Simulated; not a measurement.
## Run report: Ga, geometry relaxation

The run: geometry relaxation of Ga (1 atom in the cell). Method and program: DFT PBE, scalar-relativistic, plane waves, PAW, no spin polarisation.

The structure was made by swapping elements on the sites of another compound; it need not be a known phase. It belongs to a series of runs on one base structure; here: Al -> Ga on all its sites, cell and atoms relaxed.

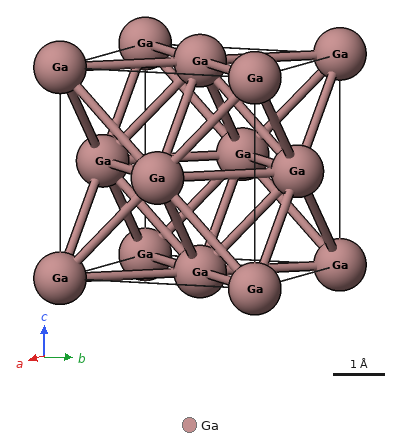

*The starting structure (ball-and-stick view of the cell 4 times as large as that of the calculation, set on its symmetry axes, seen slightly off an axis).*

Near neighbours in the crystal (not all of them lie inside the picture): Ga has 12 Ga at 3.00 Å.

Input file:
```yaml
crystal:
  lattice:
    - [0.0, 2.118343422, 2.118343422]
    - [2.118343422, 0.0, 2.118343422]
    - [2.118343422, 2.118343422, 0.0]
  atoms:
    - { symbol: Ga, position: [0.0, 0.0, 0.0] }
basis:
  ecutwfc: 420
kpoints:
  mp_grid: { grid: [18, 18, 18] }
hamiltonian:
  xc: pbe
scf:
  occupations: { method: gaussian, width: 0.1 }
output:
  forces: true
  stress: true
  eigenvalues: true
  write_density: true
  write_potential: true
  elf: true
  volumetric_format: npy
relax:
  adjacent_minimum: "off"
  f_tol: 0.01
  max_steps: 60
  cell: { stress_tol: 0.1 }
```

Command:
```bash
dft run input.yaml --threads 1 --pin off --max-ram 2560MiB --backend cpu --events-out ev --progress --plain --runs-dir out
```

Log:
```
Engine: dft, aarch64-unknown-linux-gnu
Pseudopotentials: kind: paw
Pseudopotential: Ga, paw, valence charge 13, recommended cutoff 420 eV (normal), Ga.paw
Functional definition: PBE
  parameter kappa = 0.804
  parameter beta = 0.06672455060314922
  exchange = pbe_x(kappa = kappa, mu = beta*pi^2/3)
  correlation = pbe_c(beta = beta)
Crystal: 1 atoms, lattice volume = 19.012 Å³
Basis set: ecut = 420 eV, 339 PW (Γ), exchange–correlation on 48×48×48 points (8 copies of the dense FFT grid, shifted against one another)
Bands: 11, of which v1, the nominal top of the filled ones, is band 7 counted from 1 (6 counted from 0)
Symmetry: 48 space group operations
Space group: Fm-3m (ITA 225), of the structure as read, at distance tolerance 2.7e-5 Å
k-points: 195 of 5832
Non-local potential: Ga, projectors of the file, l = 0: 2, l = 1: 2, l = 2: 3, l = 3: 1
PAW form: soft (Blöchl's): semilocal exchange-correlation on the pseudo side does not see the compensation charge
PAW one-centre angular grid: Ga, 590 points (default); XC on 64 Gauss nodes
Initial density: superposition of atomic densities (neutral atoms: chi_scale 0, normalization atom), corrected by the library's trained network
Initial wavefunctions: pseudopotential atomic-orbital guess
Functional: x = pbe(κ = 0.804, μ = 0.2195149727645171), c = pbe(β = 0.06672455060314922)
SCF iter   1: F=—  HF=-3783.000816 eV  |F-HF|=—  |Δ(HF+E_count)|=         —  Δρ=1.36e-3  dr2=1.29e-4  ethr=1.77e-3  ⟨swp⟩=5.0  Hψ=12771  notcnv=0
preconditioner: auto → none  [metal: Δε(μ)=0.041 eV  Ē_g=21.435 eV  σ=0.100 eV  W_gap=0.22  n_scr=0 (ndim 8)  ℏωp=30.7 eV  f_vac=0.000  D(μ)=0.39/eV (n_scr^D=0)]
SCF iter   2: F=—  HF=-3783.000746 eV  |F-HF|=—  |Δ(HF+E_count)|=   7.01e-5  Δρ=4.11e-4  dr2=3.01e-5  ethr=9.96e-7  ⟨swp⟩=2.0  Hψ=4811  notcnv=0
SCF iter   3: F=—  HF=-3783.000741 eV  |F-HF|=—  |Δ(HF+E_count)|=   5.07e-6  Δρ=2.92e-4  dr2=6.87e-6  ethr=2.32e-7  ⟨swp⟩=2.0  Hψ=3308  notcnv=0
SCF iter   4: F=—  HF=-3783.000747 eV  |F-HF|=—  |Δ(HF+E_count)|=   5.61e-6  Δρ=1.72e-4  dr2=2.14e-6  ethr=5.28e-8  ⟨swp⟩=1.0  Hψ=2050  notcnv=0
SCF iter   5: F=—  HF=-3783.000748 eV  |F-HF|=—  |Δ(HF+E_count)|=   7.98e-7  Δρ=6.30e-5  dr2=3.09e-7  ethr=1.64e-8  ⟨swp⟩=2.0  Hψ=3301  notcnv=0
SCF iter   6: F=-3783.000748 eV  HF=-3783.000748 eV  |F-HF|=1.61e-8  |Δ(HF+E_count)|=   1.01e-7  Δρ=1.13e-5  dr2=1.03e-8  ethr=7.69e-10  ⟨swp⟩=8.8  Hψ=13739  notcnv=0
SCF 1 converged in 6 iterations: F = -3783.000748 eV  dr2 = 1.03e-8
  greatest PAW one-centre occupation: 0.994 electrons in one spin orbital (limit 2), on the Ga atom at site 0 (counted from 0), in its partial waves of l = 2
relax step   1: F+E_penalty+E_count = -3783.00074757 eV  Δ(F+E_penalty+E_count) = +0.000e0 eV  max|allowed force component| = 0.000e0 eV/Å  Δτ_max = 0.0000 Å  P = -0.082 GPa  Ω = 19.012 Å³  (6 SCF iters, dr2 threshold 1.00e-7 eV, accepted)
Initial density: handed on by an earlier stage of this run
Initial wavefunctions: pseudopotential atomic-orbital guess (no wavefunctions were taken with the density)
iter 1 solved again at ethr=1.06e-7 eV; its pass at ethr=3.10e-3 eV (dr2=1.37e-5 eV) is discarded
SCF iter   1: F=—  HF=-3783.000746 eV  |F-HF|=—  |Δ(HF+E_count)|=         —  Δρ=1.11e-5  dr2=9.95e-9  ethr=1.06e-7  ⟨swp⟩=2.6  Hψ=17854  notcnv=0
preconditioner: auto → none  [metal: Δε(μ)=0.041 eV  Ē_g=21.434 eV  σ=0.100 eV  W_gap=0.22  n_scr=0 (ndim 8)  ℏωp=30.7 eV  f_vac=0.000  D(μ)=0.39/eV (n_scr^D=0)]
SCF iter   2: F=—  HF=-3783.000748 eV  |F-HF|=—  |Δ(HF+E_count)|=   1.60e-6  Δρ=1.43e-6  dr2=3.85e-10  ethr=7.65e-11  ⟨swp⟩=2.0  Hψ=3423  notcnv=0
SCF iter   3: F=—  HF=-3783.000748 eV  |F-HF|=—  |Δ(HF+E_count)|=  4.90e-10  Δρ=1.57e-6  dr2=1.80e-10  ethr=1.00e-12  ⟨swp⟩=5.7  Hψ=8611  notcnv=0
SCF iter   4: F=-3783.000748 eV  HF=-3783.000748 eV  |F-HF|=0.00e0  |Δ(HF+E_count)|=  1.05e-10  Δρ=4.37e-8  dr2=3.17e-13  ethr=1.00e-12  ⟨swp⟩=3.6  Hψ=8141  notcnv=0
SCF 2 converged in 4 iterations: F = -3783.000748 eV  dr2 = 3.17e-13
relax step   2: F+E_penalty+E_count = -3783.00074758 eV  Δ(F+E_penalty+E_count) = -1.046e-8 eV  max|allowed force component| = 0.000e0 eV/Å  Δτ_max = 0.0000 Å  P = -0.082 GPa  Ω = 19.012 Å³  stress off target by 8.19e-2 GPa  SCF on the basis re-selected at this cell (its energy is not comparable with the rows above)  (4 SCF iters)
```

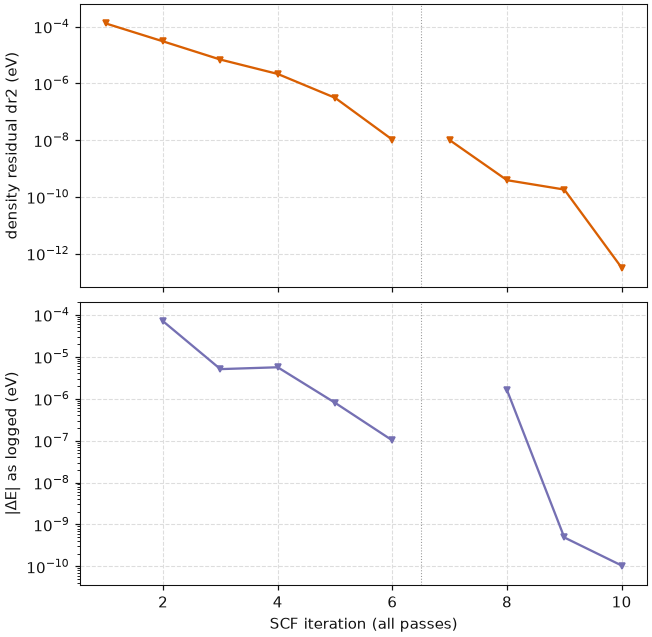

*Convergence of the self-consistent field: density residual dr2 and size of the energy change against the SCF iteration. The dotted lines part the SCF passes of the relaxation: geometry steps, rejected trials and re-solves on a re-selected basis.*

The passes take 6 and 4 iterations.

```
basis re-selected at this cell: Δ(F+E_penalty+E_count) = -1.046e-8 eV, ΔP = -0.000 GPa vs the last step (what re-selecting the basis moved, of the pressure what is left beyond the Pulay correction that the steps carried, after the strain that the cell walked since its last selection, with what the two solves' SCF thresholds leave and, on support functions, any second-order correction that the steps lacked; it is no measure of the basis error at this ecutwfc). This SCF's stress stands 8.19e-2 GPa from its target on what of the cell is left free (relax.cell.stress_tol is 1.00e-1 GPa) and its largest allowed force component is 0.00e0 eV/Å (relax.f_tol is 1.00e-2 eV/Å): within both
SCF converged after 4 iterations
Free energy (F): -3783.000748 eV
Harris-Foulkes:  -3783.000748 eV  (|F-HF|=0.00e0)
Internal energy: -3782.998794 eV  (E = F + TS)
E sigma→0 (E₀):  -3782.999771 eV
Entropy (-TS):   -0.001953 eV (-1.953 meV/atom)
Fermi energy:    9.667176 eV
--- Per-component energies (eV) ---
  E_band       = -36.127452
  E_kinetic    = 114.484405
  E_local      = -1786.940543  (includes V_loc(G=0)·N_el)
  E_nonlocal   = 422.129194
  E_hartree    = 838.872181
  E_xc         = -69.367271
  E_vxc        = -58.089637  (∫ρ·V_xc dr)
  E_paw        = -1985.411206  (= ΣΔE_a)
  E_vpaw       = -405.455135  (= ΣTr[D̂ρ^β])
  E_aug_tail   = -0.000112  (compensation charges beyond the density's cutoff)
  E_ewald      = -1316.765442
  E_smearing   = -0.001953  (= −TS)
  E_closure    = -0.000000  (closes the sum)
  Σ components = -3783.000748   (vs F -3783.000748, Δ=0.00e0)
--- Forces (eV/Å), atoms counted from 1 ---
  atom   1  Ga     0.00000000    -0.00000000     0.00000000
  max |Σ_I F_I| component: 6.98e-32 eV/Å
--- Stress (GPa, compression-positive) ---
       -0.081887       0.000000      -0.000000
        0.000000      -0.081887       0.000000
       -0.000000       0.000000      -0.081887
  P = ⅓ Tr σ = -0.0819 GPa (-0.819 kbar)
--- Band table (eV; the first three rows and the last of 195) ---
  k-point 0: bands = ["-5.2500", "-5.2500", "-5.2500", "-5.1319", "-5.1319", "-1.3593", "21.7600", "21.7600", "21.7600", "25.4079", "25.4715"]
  k-point 1: bands = ["-5.2510", "-5.2463", "-5.2463", "-5.1325", "-5.1325", "-1.2806", "20.7276", "21.5859", "21.5859", "24.4873", "25.7535"]
  k-point 2: bands = ["-5.2545", "-5.2367", "-5.2367", "-5.1331", "-5.1331", "-1.0436", "18.6678", "21.1857", "21.1857", "24.1215", "26.4359"]
  k-point 194: bands = ["-5.2799", "-5.2579", "-5.1878", "-5.1011", "-5.0044", "8.0566", "8.9702", "9.9682", "11.1716", "24.7941", "25.4482"]
--- Relaxed structure (1 steps of the walk, 1 accepted, 1 SCFs on fresh bases) ---
  F+E_penalty+E_count = -3783.00074758 eV   max|allowed force component| = 0.000e0 eV/Å   (the final SCF, on the basis selected at the relaxed cell)
  cell:  # Å, volume = 19.0116 Å³
    - [0.0, 2.118343422, 2.118343422]
    - [2.118343422, 0.0, 2.118343422]
    - [2.118343422, 2.118343422, 0.0]
  atoms:
    - { symbol: Ga, position: [0.0, 0.0, 0.0] }
```

Trajectory as extended XYZ (Å, eV, eV/Å), 2 frames, from step=1 to step=2:
```
1
Lattice="0.0000 2.1183 2.1183 2.1183 0.0000 2.1183 2.1183 2.1183 0.0000" Properties=species:S:1:pos:R:3:forces:R:3 step=1 energy=-3783.00075 pressure_GPa=-0.08
Ga    0.0000    0.0000    0.0000    0.0000   0.0000   0.0000
1
Lattice="0.0000 2.1183 2.1183 2.1183 0.0000 2.1183 2.1183 2.1183 0.0000" Properties=species:S:1:pos:R:3:forces:R:3 step=2 energy=-3783.00075 pressure_GPa=-0.08
Ga    0.0000    0.0000    0.0000    0.0000   0.0000   0.0000
```

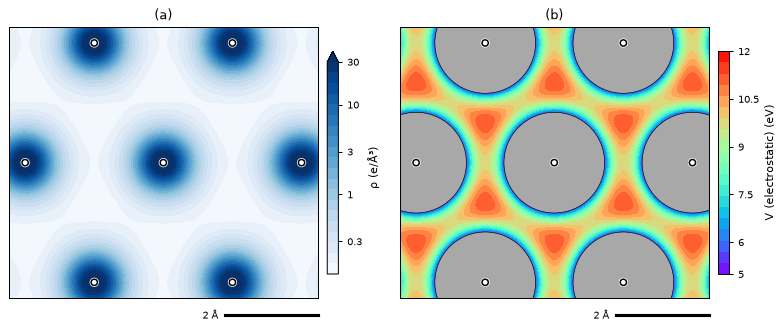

*(a) valence pseudo-density; (b) electrostatic potential (local pseudopotential plus Hartree) felt by an electron on the (111) plane of the conventional cell. Circles mark the nuclei in the plane (Ga). Grey discs, where drawn, cover atomic cores.*

Ga–Ga (3.00 Å): the density is about 0.16 e/Å³ at the midpoint. Away from the nuclei the density in this plane falls to 0.13 e/Å³ at its lowest. Outside the cores the potential energy rises away from the atoms and is highest about 1.7 Å from the nearest atoms; outside the discs it spans about 6 eV, and its zero is arbitrary. The fields are those of the smooth PAW valence density.

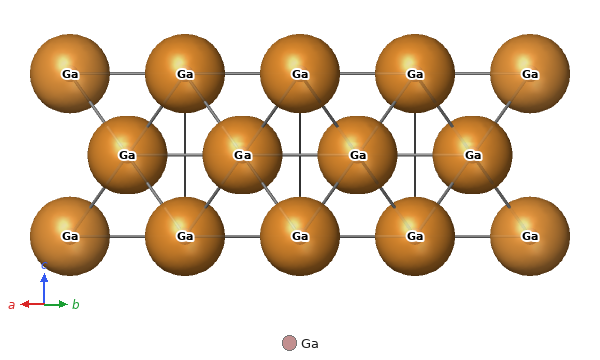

*Isosurface of the valence electron density at 0.3 e/Å³ (orange), seen along [110]. Sticks mark near contacts. The outline is the cell set on symmetry axes.*

At this value the density breaks into separate islands; it holds about 80 % of the electrons treated as valence (semicore included). It is pinched off along the Ga–Ga (3.00 Å) contacts. On the grid the lowest density along these lines, outside the cores, is 0.17 e/Å³ (Ga–Ga, 3.00 Å).

Summary:

```json
{"quantity": "outcome", "value": "converged"}
{"quantity": "space group (tolerance 0.01 Å)", "value": "Fm-3m (225)"}
{"quantity": "electrons treated", "value": "13"}
{"quantity": "free energy", "value": "−3783.0007 eV"}
{"quantity": "Fermi energy", "value": "9.667 eV"}
{"quantity": "gap on the k-point mesh", "value": "none (metallic)"}
{"quantity": "pressure", "value": "−0.08 GPa"}
{"quantity": "final volume", "value": "19.01 Å³"}
{"quantity": "largest force (length of the vector) at the end", "value": "under 0.001 eV/Å"}
{"quantity": "final cell", "value": "a = 2.996 Å, b = 2.996 Å, c = 2.996 Å, α = 60.00°, β = 60.00°, γ = 60.00°"}
{"quantity": "hardware", "value": "1 thread of Arm Neoverse V2, 112 GiB of memory available, shared host"}
{"quantity": "wall time", "value": "5.7 s"}
{"quantity": "peak memory", "value": "0.33 GiB"}
```
